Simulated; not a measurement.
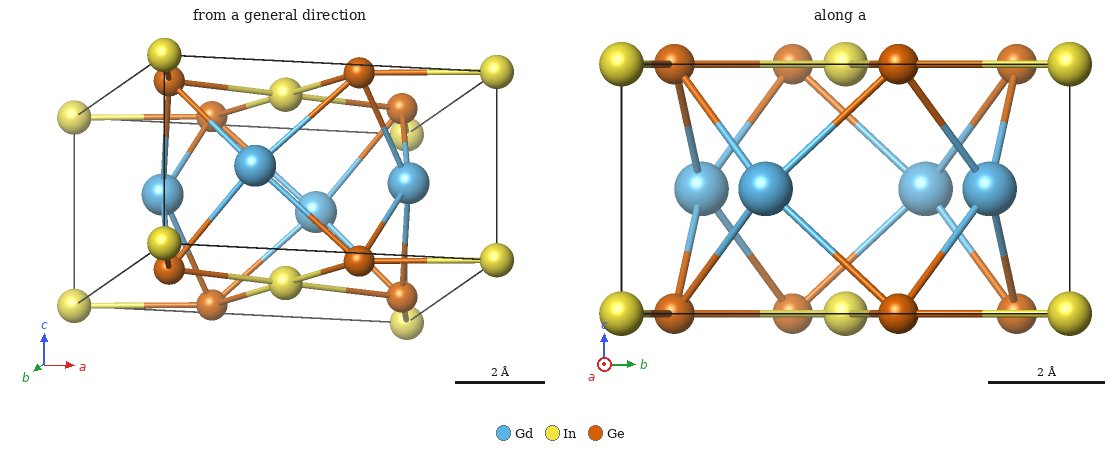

We look at a ball-and-stick model of the crystal from a general direction and along the a axis. The conventional unit cell is drawn as a box.

> Formula?

Gd₂InGe₂. The cell holds 4 Gd, 2 In, 4 Ge, counting shared atoms by their share.

> What are the crystal system and the lattice centring?

Primitive tetragonal.

> State the space group and its number.

P4/mbm (No. 127), with Gd on 4h, In on 2a and Ge on 4g.

> What is In bonded to?

Each In has four Ge in a square planar arrangement at about 3.1 Å.

> In how many dimensions do the bonds extend?

The bonds build a three-dimensional framework.

The initial geometry was a structure based on an entry of the Crystallography Open Database. It was relaxed at fixed volume with the program, DFT PBE, scalar-relativistic, plane waves, PAW.

At this level of theory the cell isn't at rest (stretched, at -5 GPa), so its distances can differ from those at equilibrium, the more so the softer the solid.

Cost: the PBE fixed-volume relaxation behind this (10 atoms in its input) took 2 min of wall time on 4 threads of AMD EPYC 7R43 (Zen 3), with a peak memory of 1.7 GiB. The host was shared, and the program was a development build.
